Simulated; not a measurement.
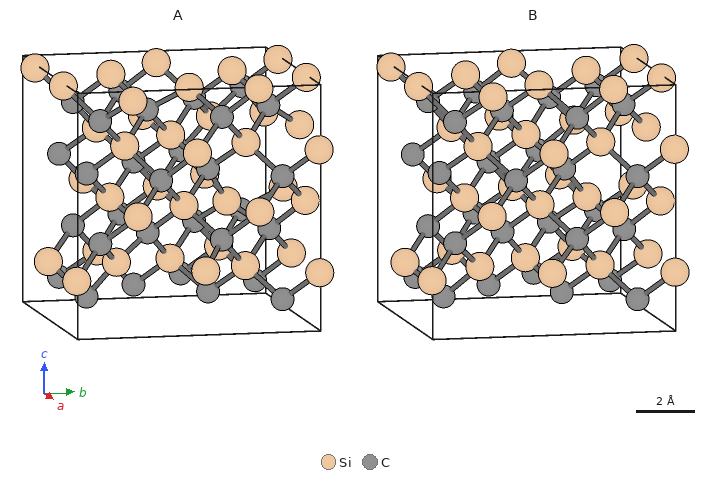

Two geometries of a defect cell of composition Si16C15 (cell charge +4), drawn at one scale. One is the start of a relaxation, the other its converged end. The picture is a ball-and-stick view of the larger cell on standard axes (2 times the calculation's cell) (origin shifted), seen slightly off an axis.

The calculation used DFT PBEsol, scalar-relativistic, plane waves, PAW. Set-up: plane-wave cutoff 420 eV; k-point mesh 2 × 2 × 2; occupations gaussian; smearing width 0.02 eV; mesh shifted by (0.5, 0.5, 0.5); collinear spin; atoms relaxed in a fixed cell; force threshold 0.03 eV/Å; at most 40 steps.

Which geometry has the lower energy?

Structure A is the relaxed one. The atom that moves furthest is a Si atom (0.37 Å along [−2 −2 1]). Largest moves by element: Si 0.37 Å, C 0.09 Å. The cell doesn't change. Some distances before and after: Si–Si 2.993 → 3.693 Å, Si–Si 3.025 → 3.693 Å, C–Si 1.919 → 1.810 Å, C–Si 1.896 → 1.810 Å. Bond angles that change, for instance: Si–C–Si 108.7° → 98.0°, Si–C–Si 108.5° → 98.0°, Si–C–Si 107.4° → 98.0°. The energy falls by 1.168 eV per cell of the calculation in 5 accepted moves (9 points after the start). The largest force component goes from 0.97 to 0.025 eV/Å. The line search rejected the trial steps at points 4, 6 of the run, counted from 0. 2 steps only repeated the SCF at the same geometry. The program noted that the starting moments weren't kept. Cost: 62 s on 8 threads of Arm Neoverse V2 (shared host), peak memory 1.4 GiB.

Limits of the set-up: the periodic images lie only 7.5 Å apart, so the values are limited by the cell's size; the cell is charged, on a uniform background, and energies carry no finite-size correction.
